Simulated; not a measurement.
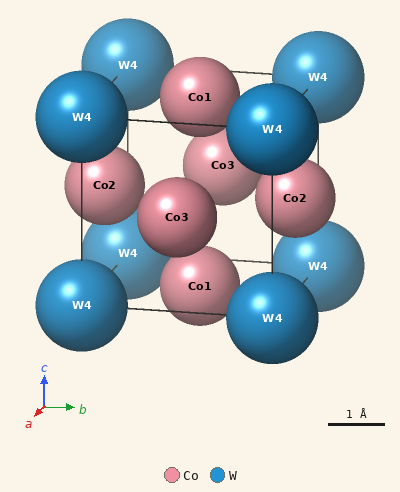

Figure 1. The structure (spheres-only view of the cell of the calculation, seen slightly off an axis; atoms are numbered from 1 in the order of the input).

Run report: Co₃W, band-structure calculation

Co₃W (Pm-3m, 4 atoms in the cell), computed with DFT PBEsol, scalar-relativistic, plane waves, PAW, spin-polarised.

The structure derives from a Materials Project entry. Figures and captions count atoms from 1; the log counts them from 0 in places.

The program's output:
```
Warning: checkpoint.read: spin seed differs: saved a94ad54a3b41…, current 52f5eef1b4ac…; the loaded state replaces the seed-built initial guess (but the starting_ns of a DFT+U solve that opens without the state's occupation matrices), so the run may converge into the producing seed's basin, or, where the symmetry group that follows from this deck's starting moments and starting_ns does not hold the saved magnetisation, lose that magnetisation at its first build. Where atoms have moved since the state was saved, this difference can also decide whether moments are moved with them. A self-consistent run of this deck without the state starts from its starting moments and, under a DFT+U term, its starting_ns
scf.n_extra_bands = 10 over 33 filled bands (N_el = 65.0): the run solves 43 bands
Engine: dft, aarch64-unknown-linux-gnu
Pseudopotentials: kind: paw
Pseudopotential: Co, paw, valence charge 17, recommended cutoff 420 eV (normal), Co.paw
Pseudopotential: W, paw, valence charge 14, recommended cutoff 420 eV (normal), W.paw
Functional definition: PBEsol
  exchange = pbesol_x
  correlation = pbesol_c
Crystal: 4 atoms, lattice volume = 44.760 Å³
Basis set: ecut = 420 eV, 895 PW (Γ), exchange–correlation on 48×48×48 points (8 copies of the dense FFT grid, shifted against one another)
Bands: 43, of which v1, the nominal top of the filled ones, is band 33 counted from 1 (32 counted from 0)
Symmetry: 48 space group operations
Space group: Pm-3m (ITA 221), of the structure as read, at distance tolerance 3.6e-5 Å
Magnetic group: BNS 221.92 (UNI 1594), of the structure as read, at distance tolerance 3.6e-5 Å
k-points: 84 of 1728
Non-local potential: Co, projectors of the file, l = 0: 3, l = 1: 2, l = 2: 3, l = 3: 1
Non-local potential: W, projectors of the file, l = 0: 3, l = 1: 2, l = 2: 2, l = 3: 1
PAW form: soft (Blöchl's): semilocal exchange-correlation on the pseudo side does not see the compensation charge
PAW frozen core: Co, regenerated for the run's functional, and the local potential with it (the file was generated under x = pbe(κ = 0.804, μ = 0.2195149727645171), c = pbe(β = 0.06672455060314922))
PAW frozen core: W, regenerated for the run's functional, and the local potential with it (the file was generated under x = pbe(κ = 0.804, μ = 0.2195149727645171), c = pbe(β = 0.06672455060314922))
PAW one-centre angular grid: Co, 590 points (default); XC on 64 Gauss nodes
PAW one-centre angular grid: W, 590 points (default); XC on 64 Gauss nodes
Initial density: read from a saved state, or passed on in memory by an earlier SCF of this step, an earlier step, the calling program or the single point that the run made first
Stability of the state it starts from, as read at its close in the collinear treatment: not read negative (Ritz values of 1 − χ₀K, real part plus size of imaginary part, from 0.32 to 0.43, by its mixing steps under the symmetry group of the SCF that read it); its run was given moments
Starting moments: Σ|m| = 0.75 μB on 3 of 4 sites; this step starts from the density that it was given
Initial wavefunctions: pseudopotential atomic-orbital guess
Functional: x = pbesol(κ = 0.804, μ = 0.12345679012345678), c = pbesol(β = 0.046)
iter 1 solved again at ethr=1.08e-7 eV; its pass at ethr=3.10e-3 eV (dr2=7.00e-5 eV) is discarded
SCF iter   1: F=—  HF=-25535.934486 eV  |F-HF|=—  |Δ(HF+E_count)|=         —  Δρ=8.89e-7 (↑8.89e-7 ↓8.52e-7)  dr2=6.12e-10  dr2_m=1.02e-12  M=-0.553 μB ∫|m|=0.829 μB  β_m=0.30  ethr=1.08e-7  ⟨swp⟩=3.5  Hψ=43450  notcnv=0
eigensolver tolerance schedule: the retry pair's looser diagonalisation over-reported the residual by 114506.06 of it (diagonalisation noise at an unbounded share of the residual, at the tolerance the schedule requests for it); recorded, not acted on — ethr = c·dr2/N_el stays at c = 1.0e-1
preconditioner: auto → Kerker (q_TF=auto, 2.903 Å⁻¹)  [metal: Δε(μ)=0.001 eV  Ē_g=7.714 eV  σ=0.100 eV  W_gap=0.01  n_scr=18 (ndim 8)  ℏωp=31.9 eV  f_vac=0.000  D(μ)=3.03/eV (n_scr^D=26)]
spin=Collinear: Kerker preconditioning applied to the charge; magnetization (m = ρ↑ − ρ↓) channel mixes plain (no charge-response kernel on spin).
SCF iter   2: F=-25535.934486 eV  HF=-25535.934486 eV  |F-HF|=1.10e-9  |Δ(HF+E_count)|=   1.30e-7  Δρ=1.03e-6 (↑9.21e-7 ↓1.03e-6)  dr2=1.11e-9  dr2_m=1.33e-12  M=-0.553 μB ∫|m|=0.829 μB  ethr=1.00e-12  ⟨swp⟩=11.3  Hψ=47067  notcnv=0
SCF 1 converged in 2 iterations: F = -25535.934486 eV  dr2 = 1.11e-9
  greatest PAW one-centre occupation: 1.000 electrons in one spin orbital (limit 2), on the Co atom at site 2 (counted from 0), in its partial waves of l = 0
NSCF: frozen V_eff on 86 k-points
NSCF: frozen V_eff on 220 k-points
SCF converged after 2 iterations
Magnetization: -0.5533 μB (32.2233 up, 32.7767 down)
Absolute magnetization: 0.8293 μB (∫|ρ↑−ρ↓|, with the PAW one-centre terms)
Spin contamination: 0.0099 ħ² per cell (⟨S²⟩ above its minimum at these occupations)
Per-site moments (μB) at R_I (Å): [(-0.22813046897167122, 1.0356338984791251), (-0.2281304689716714, 1.0356338984791251), (-0.22813046897167125, 1.0356338984791251), (0.06554727222319742, 1.0356338984791251)]
Free energy (F): -25535.934486 eV
Harris-Foulkes:  -25535.934486 eV  (|F-HF|=1.10e-9)
Internal energy: -25535.919350 eV  (E = F + TS)
E sigma→0 (E₀):  -25535.926918 eV
Entropy (-TS):   -0.015136 eV (-3.784 meV/atom)
Fermi energy:    21.710291 eV
--- Per-component energies (eV) ---
  E_band       = -678.049647
  E_kinetic    = 1824.133271
  E_local      = -9078.076718  (includes V_loc(G=0)·N_el)
  E_nonlocal   = 1365.676576
  E_hartree    = 3828.184274
  E_xc         = -742.969535
  E_vxc        = -858.205765  (∫ρ·V_xc dr)
  E_paw        = -12882.655882  (= ΣΔE_a)
  E_vpaw       = -1587.949348  (= ΣTr[D̂ρ^β])
  E_aug_tail   = 0.000081  (compensation charges beyond the density's cutoff)
  E_ewald      = -9850.998467
  E_core_change = 0.787050  (= ΣΔE_core)
  E_smearing   = -0.015136  (= −TS)
  E_closure    = -0.000000  (closes the sum)
  Σ components = -25535.934486   (vs F -25535.934486, Δ=0.00e0)
--- Forces (eV/Å), atoms counted from 1 ---
  atom   1  Co    -0.00000000    -0.00000000     0.00000000
  atom   2  Co     0.00000000    -0.00000000     0.00000000
  atom   3  Co     0.00000000    -0.00000000    -0.00000000
  atom   4  W     -0.00000000     0.00000000    -0.00000000
  max |Σ_I F_I| component: 1.22e-28 eV/Å
--- Stress (GPa, compression-positive) ---
       -0.012421      -0.000000       0.000000
       -0.000000      -0.012421       0.000000
       -0.000000       0.000000      -0.012421
  P = ⅓ Tr σ = -0.0124 GPa (-0.124 kbar)
--- Band table (eV; the first three rows and the last of 168) ---
  k-point 0 ↑: bands = ["-72.9357", "-72.8847", "-72.8847", "-52.6569", "-36.4572", "-36.4572", "-36.4572", "-36.3746", "-36.3746", "-36.3746", "-36.1741", "-36.1741", "-36.1741", "-16.8968", "-16.8968", "-16.8968", "11.9938", "15.5880", "15.5880", "17.0264", "17.0264", "17.0264", "17.2048", "19.8422", "19.8422", "19.8422", "21.2865", "21.2865", "21.8491", "22.2458", "22.2458", "22.2458", "23.7272", "23.7272", "24.3990", "24.3990", "24.3990", "25.1031", "25.1031", "25.1031", "32.3310", "34.0739", "34.0739"]
  k-point 1 ↑: bands = ["-72.9348", "-72.8855", "-72.8847", "-52.6569", "-36.4554", "-36.4554", "-36.4545", "-36.3752", "-36.3752", "-36.3748", "-36.1768", "-36.1753", "-36.1753", "-16.9027", "-16.8972", "-16.8972", "12.0999", "15.6492", "15.6595", "17.0660", "17.0767", "17.0767", "17.2398", "19.7923", "19.8760", "19.8760", "21.2430", "21.2969", "21.8075", "22.0365", "22.0365", "22.2459", "23.3898", "23.6635", "23.9540", "23.9540", "24.3649", "25.0903", "25.7054", "25.7054", "32.5368", "33.6867", "34.2109"]
  k-point 2 ↑: bands = ["-72.9325", "-72.8877", "-72.8847", "-52.6568", "-36.4500", "-36.4500", "-36.4468", "-36.3770", "-36.3770", "-36.3754", "-36.1846", "-36.1786", "-36.1786", "-16.9188", "-16.8982", "-16.8982", "12.4107", "15.8249", "15.8511", "17.1825", "17.2269", "17.2269", "17.3414", "19.6474", "19.9759", "19.9759", "21.1147", "21.3240", "21.5068", "21.5068", "21.6815", "22.2463", "22.6067", "23.3911", "23.3911", "23.4921", "24.1934", "25.0563", "26.6712", "26.6712", "32.8916", "33.0213", "34.4718"]
  k-point 83 ↓: bands = ["-73.1812", "-73.1812", "-73.1812", "-52.6169", "-36.7463", "-36.7463", "-36.7463", "-36.6986", "-36.5614", "-36.5614", "-36.5614", "-36.4364", "-36.4364", "-16.9003", "-16.9003", "-16.9003", "15.8081", "15.8081", "15.8081", "16.6722", "19.4234", "19.4234", "19.4234", "19.5675", "19.5675", "19.7171", "19.7171", "19.7171", "21.0576", "21.6579", "21.6579", "21.6579", "21.8600", "21.8600", "21.8600", "23.2525", "23.2525", "23.2525", "24.4271", "24.4271", "29.2431", "31.7692", "31.7692"]
--- Löwdin populations: 4 sites ---
  site symbol       q [e]    m [muB]
     0     Co     16.7631    -0.2291
     1     Co     16.7631    -0.2291
     2     Co     16.7631    -0.2291
     3      W     13.9507     0.1045
  spilling = 0.011693 (of n_electrons = 65.000000)
--- Bader charges: 4 sites ---
  site symbol  charge [e]  shift [e]    m [muB]
     0     Co     -0.2413     0.0015    -0.2175
     1     Co     -0.2413     0.0015    -0.2175
     2     Co     -0.2413     0.0015    -0.2175
     3      W      0.7239     0.0044     0.0991
  estimated error of the sums over rays = 5.1e-4 e
```

File bader_charges.tsv:
```
# site	symbol	x_ang	y_ang	z_ang	partial_charge_e	electrons	volume_ang3	relative_density_drop	shared_charge_e	partial_wave_shift_e	spin_moment_mub
# quadrature_error_electrons = 5.1e-4
0	Co	1.7753	1.7753	0.0000	-0.24129	27.24129	10.57	-	-0.24129	0.00147	-0.21746
1	Co	1.7753	0.0000	1.7753	-0.24130	27.24130	10.57	-	-0.24130	0.00147	-0.21746
2	Co	0.0000	1.7753	1.7753	-0.24130	27.24130	10.57	-	-0.24130	0.00147	-0.21746
3	W	0.0000	0.0000	0.0000	0.72389	73.27611	13.06	-	0.72389	0.00441	0.09905
```

File populations.tsv:
```
# site	symbol	l	j	q_up	q_dn
# orbitals = lowdin
# n_electrons = 65.000000
# spilling = 0.011693
0	Co	0_3S	-	0.990392	0.990281
0	Co	0_4S	-	0.428621	0.422204
0	Co	1_3P	-	2.997721	2.997601
0	Co	2_3D	-	3.850266	4.086022
1	Co	0_3S	-	0.990392	0.990281
1	Co	0_4S	-	0.428621	0.422204
1	Co	1_3P	-	2.997721	2.997601
1	Co	2_3D	-	3.850266	4.086022
2	Co	0_3S	-	0.990392	0.990281
2	Co	0_4S	-	0.428621	0.422204
2	Co	1_3P	-	2.997721	2.997601
2	Co	2_3D	-	3.850266	4.086022
3	W	0_5S	-	0.982455	0.982473
3	W	0_6S	-	0.513416	0.509355
3	W	1_5P	-	2.994127	2.993896
3	W	2_5D	-	2.537576	2.437354
```

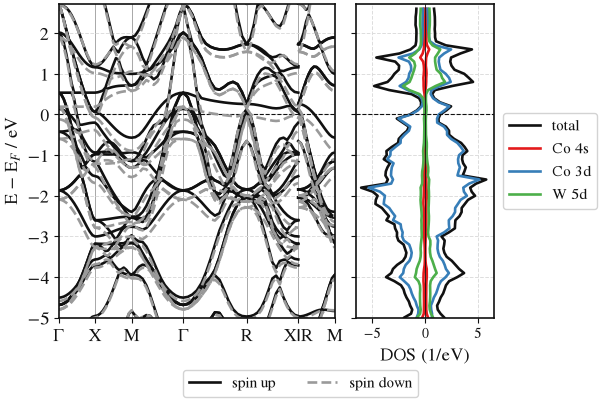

Figure 2. Band structure along Γ–X–M–Γ–R–X|R–M and density of states (projected on Löwdin-orthogonalised atomic shells), with energies from the Fermi level. Bands cross the Fermi level: a metal at this level of theory.

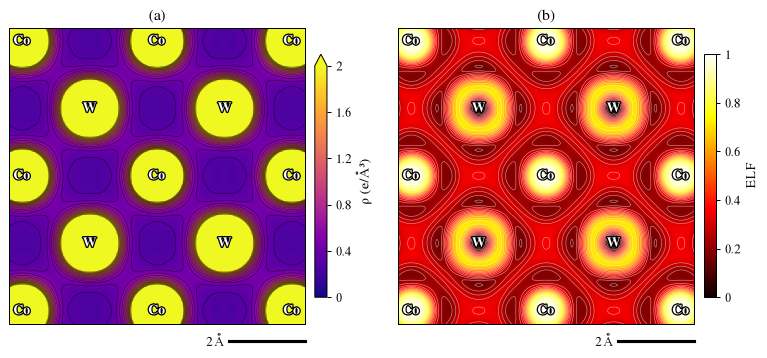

Figure 3. (a) valence charge density (pseudo); (b) ELF on the (100) plane of the conventional cell. Co–W (2.51 Å): ρ at the midpoint is about 0.44 e/Å³; the ELF is about 0.30 at the midpoint; no localised pair between them. Away from the nuclei the density in this plane falls to 0.24 e/Å³ at its lowest. The strong features right at Co and W lie inside the PAW spheres (semicore, d or f shells) and say nothing about bonding. The plotted fields are those of the smooth pseudo-waves, so they aren't physical inside the PAW spheres.

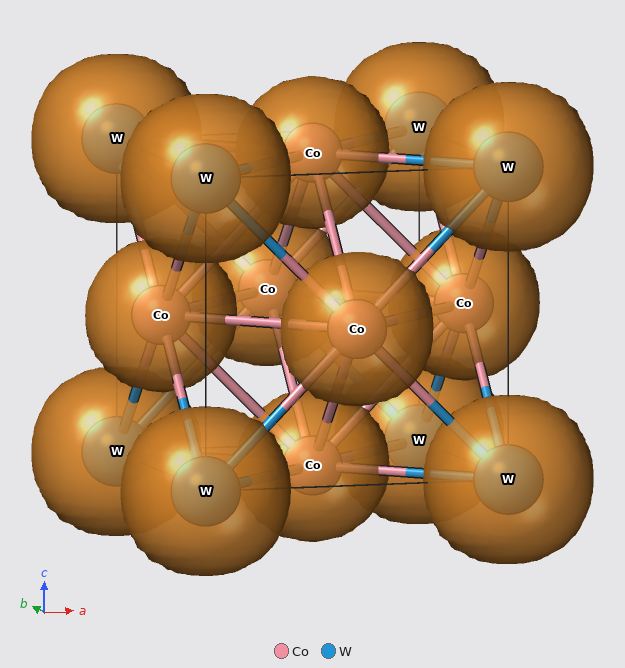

Figure 4. Isosurface of the valence electron density at 0.8 e/Å³ (orange), seen slightly off an axis. Sticks mark near contacts. The outline is the cell set on symmetry axes. At this value the density breaks into separate islands; it holds about 80 % of the electrons treated as valence (semicore included). It is pinched off along the Co–Co (2.51 Å) and Co–W (2.51 Å) contacts. On the grid the lowest density along these lines, outside the cores, is 0.35 e/Å³ (Co–Co, 2.51 Å) and 0.44 e/Å³ (Co–W, 2.51 Å).

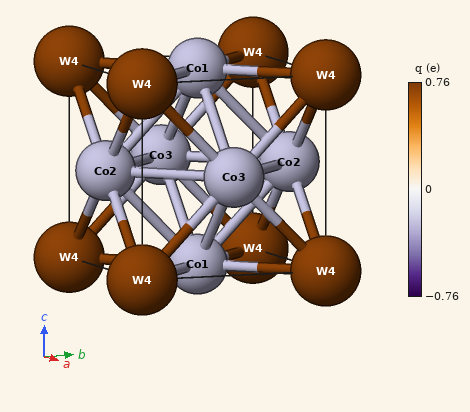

Figure 5. Bader charges, as the colour of each atom (ball-and-stick view of the cell of the calculation, seen slightly off an axis; atoms are numbered from 1 in the order of the input). By element: Co −0.24 and W +0.72 e.

The run was set up as follows.

The input:
```yaml
crystal:
  lattice:
    - [3.5505636482, 0.0, 0.0]
    - [0.0, 3.5505636482, 0.0]
    - [0.0, 0.0, 3.5505636482]
  atoms:
    - { symbol: Co, position: [0.5, 0.5, 0.0], spin: -0.25 }
    - { symbol: Co, position: [0.5, 0.0, 0.5], spin: -0.25 }
    - { symbol: Co, position: [0.0, 0.5, 0.5], spin: -0.25 }
    - { symbol: W, position: [0.0, 0.0, 0.0] }
basis:
  ecutwfc: 420
kpoints:
  mp_grid: { grid: [12, 12, 12] }
  band_path:
    path:
      - [[0.0, 0.0, 0.0], [0.0, 0.5, 0.0], [0.5, 0.5, 0.0], [0.0, 0.0, 0.0], [0.5, 0.5, 0.5], [0.0, 0.5, 0.0]]
      - [[0.5, 0.5, 0.5], [0.5, 0.5, 0.0]]
    npoints: 14
hamiltonian:
  xc: pbesol
scf:
  occupations: { method: gaussian, width: 0.1 }
  n_extra_bands: 10
output:
  forces: true
  stress: true
  eigenvalues: true
  populations: true
  dos: { projected: true, de: 0.02, nscf_kmesh: { grid: [18, 18, 18] } }
  bader: true
  write_density: true
  write_potential: true
  elf: true
  volumetric_format: npy
magnetization:
  spin_polarized: true
checkpoint:
  read: start.run
  write: ck
  compress: false
  write_wavefunctions: false
  write_every: 100000
```

Launched with:
```bash
dft run input.yaml --threads 1 --pin off --max-ram 2560MiB --backend cpu --events-out ev --progress --plain --runs-dir out
```

Summary:

| quantity | value |
| --- | --- |
| outcome | converged |
| space group (tolerance 0.01 Å) | Pm-3m (221) |
| electrons treated | 65 |
| free energy | −25535.9345 eV |
| Fermi energy | 21.710 eV |
| gap on the k-point mesh | none (metallic) |
| net moment of the cell | −0.55 μB |
| integrated absolute moment | 0.83 μB |
| pressure | −0.01 GPa |
| largest force (length of the vector) | under 0.001 eV/Å |
| hardware | 1 thread of Arm Neoverse V2, 24 GiB of memory available, shared host |
| wall time | 89 s |
| peak memory | 0.58 GiB |

Remarks:

The program warns: no lower state was ruled out. Spin–orbit coupling is left out, which matters for W.
